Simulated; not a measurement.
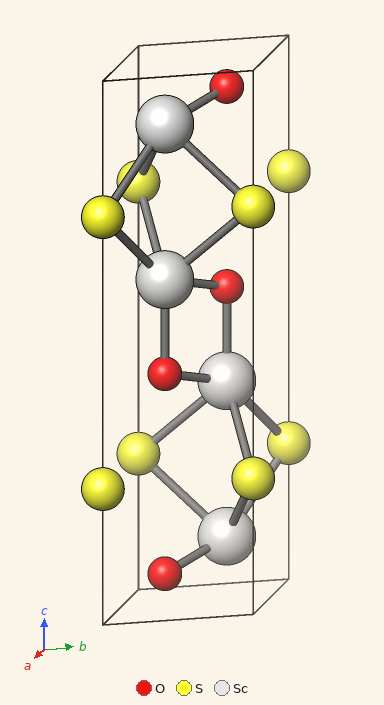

The crystal in a ball-and-stick representation, seen slightly off an axis. The edges of the conventional unit cell are marked. Cell: a = 3.54 Å, b = 3.54 Å, c = 12.59 Å, α = 90.00°, β = 90.00°, γ = 120.00°.

The geometry is that of a structure as deposited in the Crystallography Open Database, scaled to 101.8 % of the listed volume, without relaxation. An electronic-structure calculation with the program was run on it.

In words:

Answer. The stoichiometry is Sc2SO2. The symmetry is that of P6_3/mmc (No. 194), on a primitive hexagonal lattice. One cell contains 4 Sc, 2 S, 4 O, 10 atoms in all. O sits among four Sc in a distorted tetrahedral arrangement at about 2.1 to 2.2 Å. Each S atom is coordinated by six Sc in a trigonal prismatic arrangement at about 2.7 Å. Sc bonds to four O and three S (about 2.1 to 2.2 Å to O, 2.7 Å to S). The bonds build a three-dimensional framework.

Calculation details: unnamed code, DFT, PAW plane waves, PBE; wavefunction cutoff 420 eV, k-points about 0.26 Å⁻¹ apart, Gaussian smearing of 0.043 eV, no spin polarisation.

Is the electronic structure metallic or gapped?

Answer. A semiconductor at this level, with a gap of 2.12 eV on the k-mesh.

Give the Bader charge of each element.

Answer. Sc +1.95 e; S -1.27 e; O -1.32 e.

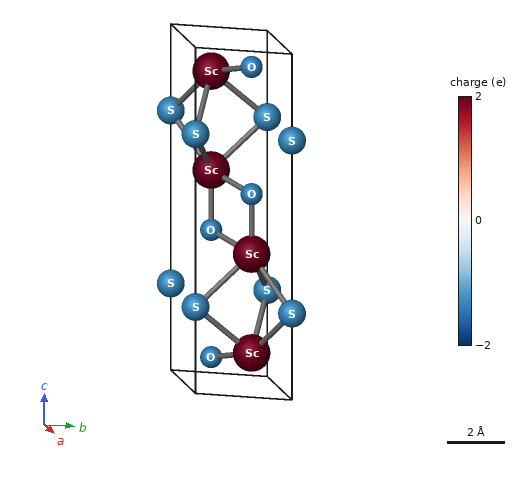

The atoms coloured by those charges. The run's cell of 10 atoms is drawn, so axes and origin can differ from the first picture.

Has the structure come to rest?

Answer. No. The largest force is 0.07 eV/Å, on O. The pressure is 0.3 GPa, so the cell would expand.

The run behind this (10 atoms in its input) took 83 s (wall time) on one thread (processor not recorded). The program was a development build.
